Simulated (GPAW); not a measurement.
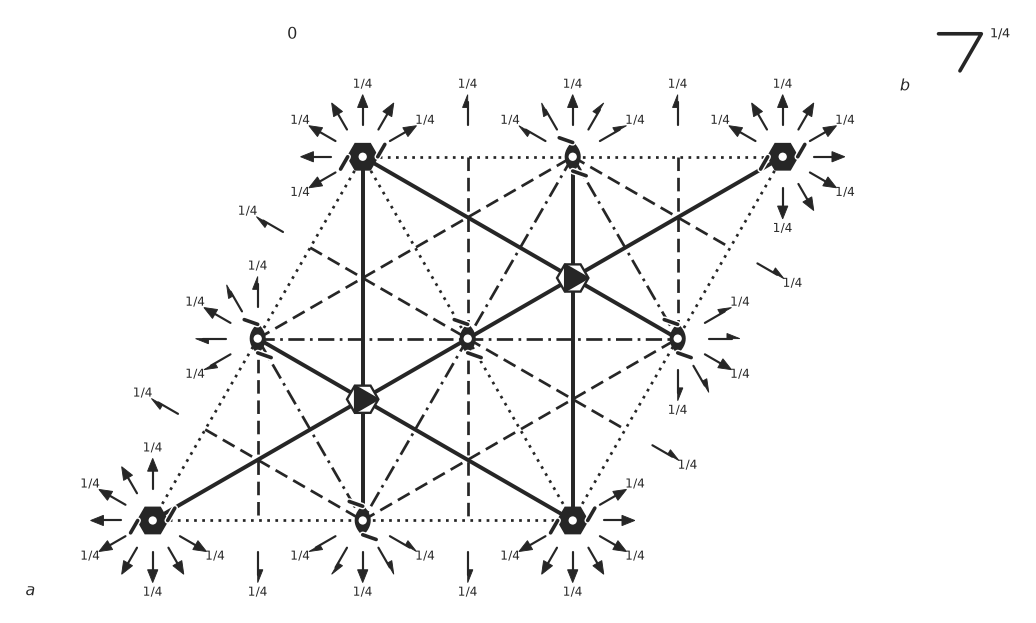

Symmetry elements of a space group, projected down c, computed from the operations of a computed or model structure of composition CoTe.

Graphical symbols as in the International Tables (origin upper left, heights as fractions; handed screw axes are marked by their printed symbols).

Q: Give the Hermann–Mauguin symbol and number.

A: No. 194, P6_3/mmc; primitive hexagonal, point group 6/mmm, 24 general positions a cell.

Q: List the elements shown.

A: −6 axes along c at (1/3, 2/3), (2/3, 1/3); 6₃ axes along c at (0, 0); 2₁ axes along c at (0, 1/2), (1/2, 0), (1/2, 1/2); inversion centres at (0, 0), (0, 1/2), (1/2, 0), (1/2, 1/2); mirror planes holding c and [1 2 0] or [2 1 0] or [−1 1 0]; in-plane glide planes holding c and [1 2 0] or [2 1 0] or [−1 1 0]; c glide planes normal to a*, at x = 0; n glide planes normal to a*, at x = 1/2; c glide planes normal to b*, at y = 0; n glide planes normal to b*, at y = 1/2; c glide planes holding c and [1 1 0]; diagonal glide planes holding c and [1 1 0]; a mirror plane normal to c at height 1/4; 2 axes along [1 1 0] at height 0; 2 axes along [1 2 0] at height 1/4; 2 axes along [2 1 0] at height 1/4; 2 axes along [−1 1 0] at height 1/4; 2 axes along a at height 0; 2 axes along b at height 0; 2₁ axes along [1 1 0] at height 0; 2₁ axes along [1 2 0] at height 1/4; 2₁ axes along [2 1 0] at height 1/4; 2₁ axes along [−1 1 0] at height 1/4; 2₁ axes along a at height 0; 2₁ axes along b at height 0. Heights repeat every half period; positions are (a, b) fractions, modulo 1.

Q: Write the general positions (in any order).

A: x, y, z; −x, −y, −z; x−y, x, z+1/2; −x+y, −x, −z+1/2; −y, x−y, z; y, −x+y, −z; −x, −y, z+1/2; x, y, −z+1/2; −x+y, −x, z; x−y, x, −z; y, −x+y, z+1/2; −y, x−y, −z+1/2; −y, −x, −z+1/2; y, x, z+1/2; −x, −x+y, −z; x, x−y, z; −x+y, y, −z+1/2; x−y, −y, z+1/2; y, x, −z; −y, −x, z; x, x−y, −z+1/2; −x, −x+y, z+1/2; x−y, −y, −z; −x+y, y, z

Time and hardware: the PBE single point behind this (4 atoms in its input) took 3.6 min of wall time on one thread of Arm Neoverse V2. The host was shared, so the time is rough.
